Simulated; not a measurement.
Run report: CsFe2As2, band-structure calculation (part 2 of 2)

CsFe2As2 (I4/mmm, 5 atoms in the cell); DFT PBEsol, scalar-relativistic, plane waves, PAW, spin-polarised; cutoff 420 eV, 14×14×14 k-mesh, Gaussian smearing of 0.1 eV, collinear spins. The structure derives from a Materials Project entry.

Output, continued
```
  k-point 2 ↑: bands = ["-76.4158", "-76.3949", "-42.7753", "-42.7481", "-42.6797", "-42.6523", "-42.4441", "-42.4217", "-24.6959", "-24.6937", "-24.6802", "-24.6794", "-24.6776", "-24.6775", "-24.6770", "-24.6769", "-24.6566", "-24.6566", "-11.9829", "-1.3329", "-0.5188", "1.5308", "1.5347", "1.5644", "6.2436", "6.7100", "6.7818", "7.2650", "7.7385", "7.9235", "8.3304", "9.5641", "9.7287", "9.7766", "9.8367", "9.9297", "11.2290", "11.9086", "12.2632", "12.4111", "13.8649", "14.0606", "15.5698", "15.7655", "16.6133", "17.1533", "17.5041", "17.6427"]
  k-point 243 ↓: bands = ["-75.3898", "-75.3631", "-41.7383", "-41.7383", "-41.6143", "-41.6143", "-41.5050", "-41.4761", "-24.7111", "-24.7082", "-24.6962", "-24.6953", "-24.6927", "-24.6927", "-24.6925", "-24.6925", "-24.6739", "-24.6738", "-12.0597", "-1.7979", "-0.3826", "1.2996", "1.8570", "1.8570", "6.4901", "6.4989", "7.6007", "7.6007", "8.2787", "8.7873", "8.7873", "10.1509", "10.3897", "10.5384", "11.1292", "11.3231", "11.3231", "11.6296", "12.8448", "13.5587", "13.5587", "14.3253", "15.4375", "15.6709", "16.1543", "17.3524", "17.9993", "17.9993"]
--- Löwdin populations: 5 sites ---
  site symbol       q [e]    m [muB]
     0     Cs      8.2122    -0.0130
     1     Fe     15.6293     0.9500
     2     Fe     15.6293     0.9500
     3     As     15.4697    -0.1431
     4     As     15.4697    -0.1431
  spilling = 0.008308 (of n_electrons = 71.000000)
--- Bader charges: 5 sites ---
  site symbol  charge [e]  shift [e]    m [muB]
     0     Cs      0.6845     0.0000    -0.0308
     1     Fe      0.2281     0.0025     0.9328
     2     Fe      0.2281     0.0025     0.9328
     3     As     -0.5703     0.0025    -0.1367
     4     As     -0.5703     0.0025    -0.1367
  estimated error of the sums over rays = 4.5e-4 e
```

File bader_charges.tsv
```
# site	symbol	x_ang	y_ang	z_ang	partial_charge_e	electrons	volume_ang3	relative_density_drop	shared_charge_e	partial_wave_shift_e	spin_moment_mub
# quadrature_error_electrons = 4.5e-4
0	Cs	0.0000	0.0000	0.0000	0.68453	54.31547	32.90	-	0.68453	0.00000	-0.03082
1	Fe	0.0000	1.8858	3.8798	0.22807	25.77193	13.34	-	0.22807	0.00251	0.93279
2	Fe	1.8858	0.0000	3.8798	0.22806	25.77194	13.34	-	0.22806	0.00251	0.93279
3	As	0.0000	0.0000	10.2478	-0.57031	33.57031	25.40	-	-0.57031	0.00251	-0.13667
4	As	0.0000	0.0000	5.2713	-0.57034	33.57034	25.40	-	-0.57034	0.00251	-0.13667
```

File populations.tsv
```
# site	symbol	l	j	q_up	q_dn
# orbitals = lowdin
# n_electrons = 71.000000
# spilling = 0.008308
0	Cs	0_5S	-	0.956934	0.957941
0	Cs	0_6S	-	0.177282	0.185625
0	Cs	1_5P	-	2.965383	2.969018
1	Fe	0_3S	-	0.990466	0.990761
1	Fe	0_4S	-	0.282103	0.275599
1	Fe	1_3P	-	2.996854	2.997030
1	Fe	2_3D	-	4.020224	3.076258
2	Fe	0_3S	-	0.990466	0.990761
2	Fe	0_4S	-	0.282103	0.275599
2	Fe	1_3P	-	2.996854	2.997030
2	Fe	2_3D	-	4.020224	3.076258
3	As	0_4S	-	0.860591	0.856965
3	As	1_4P	-	1.803377	1.950339
3	As	2_3D	-	4.999314	4.999091
4	As	0_4S	-	0.860591	0.856965
4	As	1_4P	-	1.803377	1.950339
4	As	2_3D	-	4.999314	4.999091
```

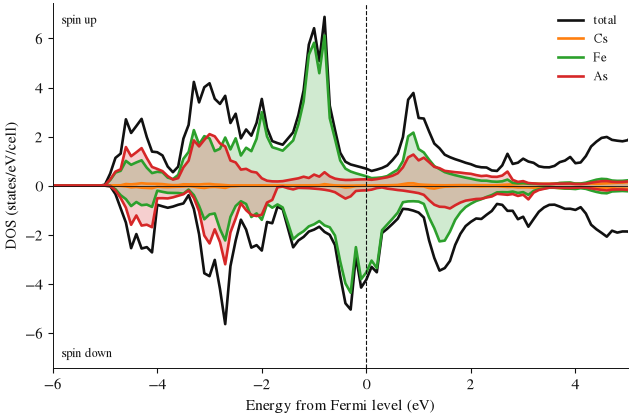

**Figure 1.** Density of states (projected on Löwdin-orthogonalised atomic shells), with energies from the Fermi level. There are states at the Fermi level: a metal at this level of theory.

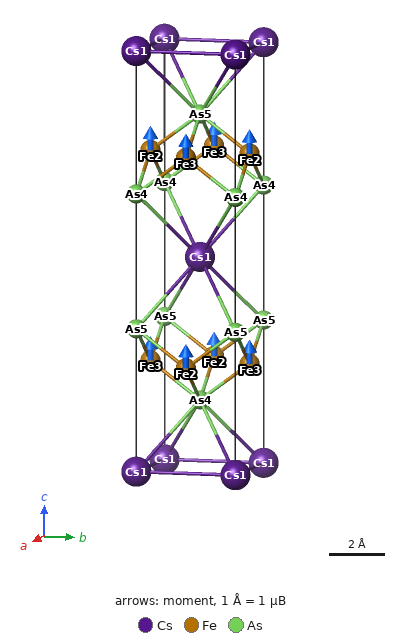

**Figure 2.** Magnetic moments of the sites as blue arrows (ball-and-stick view of the cell 2 times as large as that of the calculation, set on its symmetry axes, seen slightly off an axis; atoms are numbered from 1 in the order of the input); small moments hardly show. The run is collinear, so the axis drawn is arbitrary. Site moments: Fe2, Fe3 (0.90 μB); As4, As5 (−0.06 μB). They are counted near the atoms and needn't add up to the moment of the cell.

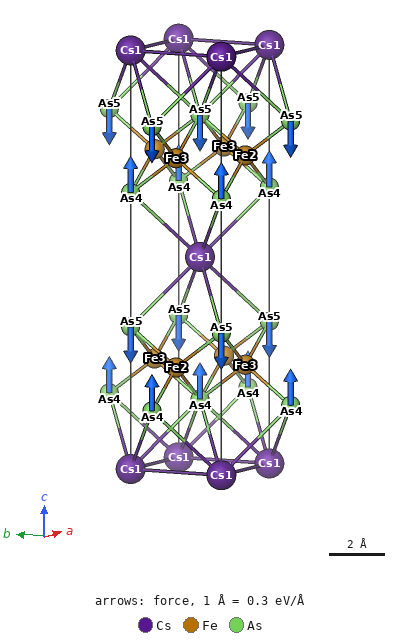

**Figure 3.** Forces on the atoms as blue arrows (ball-and-stick view of the cell 2 times as large as that of the calculation, set on its symmetry axes, seen at an oblique angle; bonded neighbours outside the cell are drawn too; atoms are numbered from 1 in the order of the input). The largest act on As4, As5 (0.41 eV/Å). The geometry is not a stationary point of this energy.

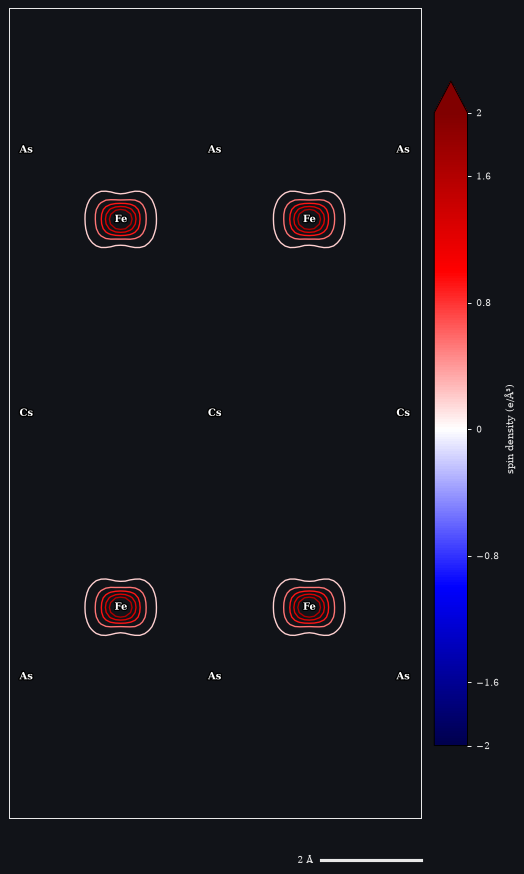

**Figure 4.** Spin density (up minus down) on the (010) plane of the conventional cell. The cell of the calculation (5 atoms) carries 1.6 μB net. The fields are those of the smooth PAW valence density.

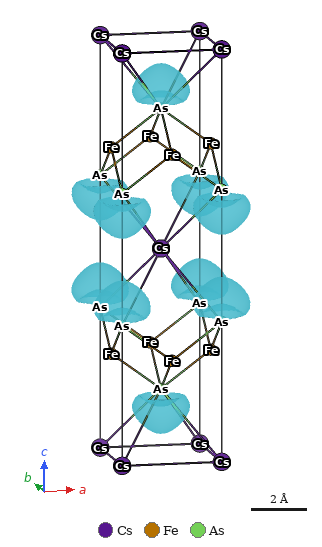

**Figure 5.** Isosurface of the electron localisation function at 0.65 (cyan), seen slightly off an axis. Only the valence region is drawn (cores and ρ < 0.01 e/Å³ removed). Sticks mark near contacts. The outline is the cell set on symmetry axes. Profiles from the grid: Fe–As (2.34 Å): the ELF is about 0.45 at the midpoint. Cs–As (3.65 Å): the ELF peaks at about 0.70 in the valence shell of As, 1.1 Å from its nucleus, and drops to about 0.05 between the two atoms (no shared pair; the contact is polar).

The run was set up as follows.

The input
```yaml
crystal:
  lattice:
    - [-1.8858046287, 1.8858046287, 7.7595721753]
    - [1.8858046287, -1.8858046287, 7.7595721753]
    - [1.8858046287, 1.8858046287, -7.7595721753]
  atoms:
    - { symbol: Cs, position: [0.0, 0.0, 0.0] }
    - { symbol: Fe, position: [0.75, 0.25, 0.5], spin: 1.04 }
    - { symbol: Fe, position: [0.25, 0.75, 0.5], spin: 1.04 }
    - { symbol: As, position: [0.6603348907, 0.6603348907, 0.0] }
    - { symbol: As, position: [0.3396651093, 0.3396651093, 0.0] }
basis:
  ecutwfc: 420
kpoints:
  mp_grid: { grid: [14, 14, 14] }
  band_path:
    path:
      - [[0.0, 0.0, 0.0], [0.0, 0.0, 0.5], [0.25, 0.25, 0.25], [0.0, 0.5, 0.0], [0.0, 0.0, 0.0], [0.5, 0.5, -0.5], [0.26476583, 0.73523417, -0.26476583]]
      - [[-0.26476583, 0.26476583, 0.26476583], [0.0, 0.0, 0.0]]
      - [[0.0, 0.0, 0.5], [-0.02953166, 0.02953166, 0.5]]
      - [[0.5, 0.5, -0.02953166], [0.5, 0.5, -0.5]]
    npoints: 14
hamiltonian:
  xc: pbesol
scf:
  occupations: { method: gaussian, width: 0.1 }
  n_extra_bands: 12
output:
  forces: true
  stress: true
  eigenvalues: true
  populations: true
  dos: { projected: true, de: 0.02, nscf_kmesh: { grid: [21, 21, 21] } }
  bader: true
  write_density: true
  write_potential: true
  elf: true
  volumetric_format: npy
magnetization:
  spin_polarized: true
```

Launched with:
```bash
dft run input.yaml --threads 2 --pin off --max-ram 5120MiB --backend cpu --events-out ev --progress --plain --runs-dir out
```

Results in brief

| quantity | value |
| --- | --- |
| outcome | converged |
| space group (tolerance 0.01 Å) | I4/mmm (139) |
| electrons treated | 71 |
| free energy | −24111.0475 eV |
| Fermi energy | 10.503 eV |
| gap on the k-point mesh | none (metallic) |
| net moment of the cell | 1.56 μB |
| integrated absolute moment | 2.18 μB |
| pressure | −3.96 GPa |
| largest force (length of the vector) | 0.413 eV/Å |
| hardware | 2 threads of Arm Neoverse V2, 24 GiB of memory available, shared host |
| wall time | 5.3 min (CPU time 10 min) |
| peak memory | 3 GiB |
